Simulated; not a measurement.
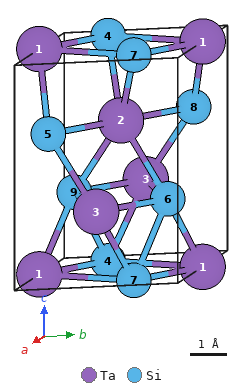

Starting structure of a crystal of TaSi₂ (set up in P6_422). The picture is a ball-and-stick view of the cell of the calculation, seen slightly off an axis.

All numbers below come from DFT LDA, scalar-relativistic, plane waves, PAW.

The input:
```yaml
crystal:
  lattice:
    - [4.7839004637, 0.0, 0.0]
    - [-2.3919502318, 4.1429793307, 0.0]
    - [0.0, 0.0, 6.57]
  atoms:
    - { symbol: Ta, position: [0.5, 0.0, 0.0] }
    - { symbol: Ta, position: [0.5, 0.5, 0.6666666667] }
    - { symbol: Ta, position: [0.0, 0.5, 0.3333333333] }
    - { symbol: Si, position: [0.15897, 0.31794, 0.0] }
    - { symbol: Si, position: [0.84103, 0.15897, 0.6666666667] }
    - { symbol: Si, position: [0.68206, 0.84103, 0.3333333333] }
    - { symbol: Si, position: [0.84103, 0.68206, 0.0] }
    - { symbol: Si, position: [0.15897, 0.84103, 0.6666666667] }
    - { symbol: Si, position: [0.31794, 0.15897, 0.3333333333] }
basis:
  ecutwfc: 420
kpoints:
  mp_grid: { grid: [12, 12, 6] }
hamiltonian:
  xc: lda
scf:
  occupations: { method: gaussian, width: 0.1 }
output:
  forces: true
  stress: true
  eigenvalues: true
relax:
  adjacent_minimum: "off"
  f_tol: 0.005
  max_steps: 80
  cell: { stress_tol: 0.05 }
```

Run as
```bash
dft run input.yaml --threads 4 --pin off --max-ram 12288MiB --backend cpu --events-out ev --progress --plain --runs-dir out
```

Predict the outcome.

After 4 accepted moves (5 points after the start) the energy has fallen by 7.7 meV per atom. Largest force component: 0.038 eV/Å at the start, 0.00054 eV/Å at the end. The pressure goes from −5.65 to −0.02 GPa. The SCF was repeated once at an unchanged geometry on a basis and grid sized afresh for the cell, which shifted the energy by 0.1 meV per atom at most. The atoms keep their places relative to the cell (all moves are under 0.005 Å). The volume changes by −2.9 %, with a = b 4.784 → 4.733 Å (−1.1 %), c 6.570 → 6.517 Å (−0.8 %). Near-neighbour distances that change, for instance: Ta1–Si4 2.826 → 2.792 Å, Ta1–Ta2 3.243 → 3.212 Å, Ta1–Si4 (another image) 2.731 → 2.703 Å, Ta1–Si5 2.607 → 2.583 Å. The space group stays P6_422 (No. 181).

Step by step:

```csv
step,"E − E(0), meV/atom","largest force component, eV/Å","pressure, GPa","volume, Å³/atom",note
0,0.00,0.0377,-5.65,14.468,
1,-3.35,0.1310,4.41,13.750,
2,-7.80,0.0175,-0.27,14.063,
3,-7.83,0.0071,-0.03,14.047,
4,-7.83,0.0006,0.00,14.045,
5,-7.71,0.0005,-0.02,14.045,"same geometry, new basis"
```

After the run, drawn alike:

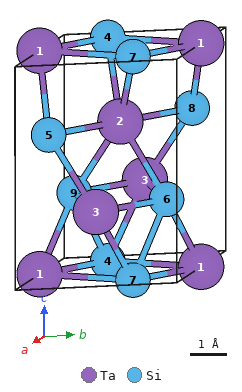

Run time: a run of the LDA cell relaxation behind this (9 atoms in its input) took 1.7 min of wall time on 4 threads of Intel Xeon at 2.5 GHz (Skylake/Cascade Lake), with a peak memory of 0.66 GiB. The host was shared, so the time is rough. The program was a development build.
